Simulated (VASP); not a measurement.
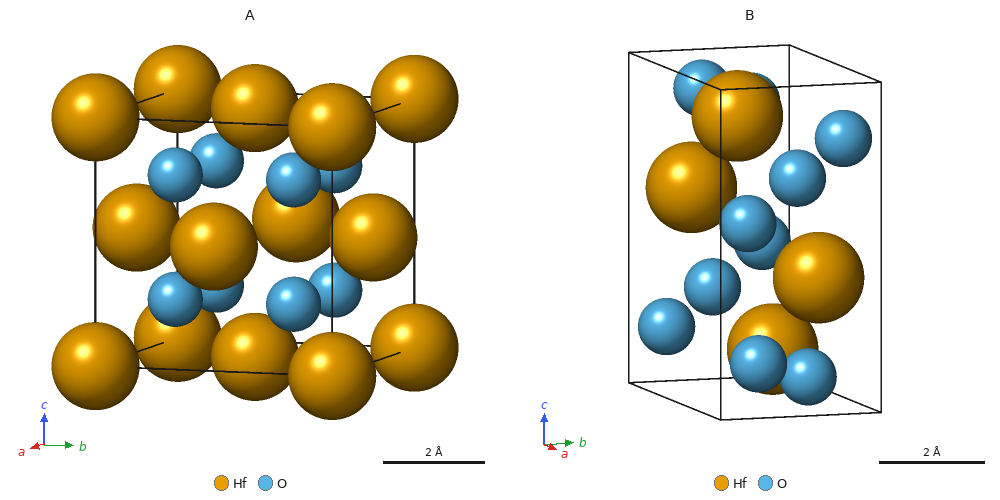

Two structures of HfO₂, each relaxed (cell and atoms) at zero pressure; conventional cells in solid outline, small ones repeated, each panel with its own scale. Alike in all runs: VASP 6.6.1; functional LDA; VASP's PAW LDA potentials, release 64 (Hf_pv, O); cutoff 600 eV; occupations gaussian, width 0.02 eV; no spin polarisation; no spin-orbit coupling.

> Give the type and space group of each panel.

A: fluorite (CaF₂ type), Fm-3m; B: 12 atoms a cell on a primitive orthorhombic lattice, Pnma.

> Rank them by energy, lowest first.

A, then B (+12 meV/atom), static energies at zero smearing.

> Could pressure favour another of these structures?

B is denser (9.4 against 10.3 Å³/atom), so pressure favours it. Setting PΔV equal to ΔE at fixed volumes gives a first estimate of 2.2 GPa for the crossing; compression of both forms, other phases and heat would move it.

> Collect the results in a table.

| panel | space group | E − E(lowest) (meV/atom) | volume (Å³/atom) | gap (eV) |
| --- | --- | --- | --- | --- |
| A | Fm-3m | 0 | 10.3 | 3.74 |
| B | Pnma | 12 | 9.4 | 3.18 |

The starts are database entries or structure types tried for this composition, and the most stable form need not be among them. Approximate functionals can misorder forms that lie within a few tens of meV/atom, as they do the rutile and anatase forms of TiO₂. Gaps are the least found among the computed k-points, which can miss the band edges.

Caveat: spin-orbit coupling is left out, which shifts the gaps of compounds of heavy elements; semilocal functionals give gaps below the measured ones.

Time and hardware: of two timed runs behind this (LDA cell relaxation; inputs of 3 to 12 atoms), the shorter needed 43 s of wall time and the longer 7.7 min, on 1 to 4 MPI ranks of Intel Xeon 6975P-C (Granite Rapids) or Intel Xeon Platinum 8559C (Emerald Rapids). Launch command of the longer: `mpirun -np 4 vasp_std > vasp.out`. The hosts were shared, so the times are rough.
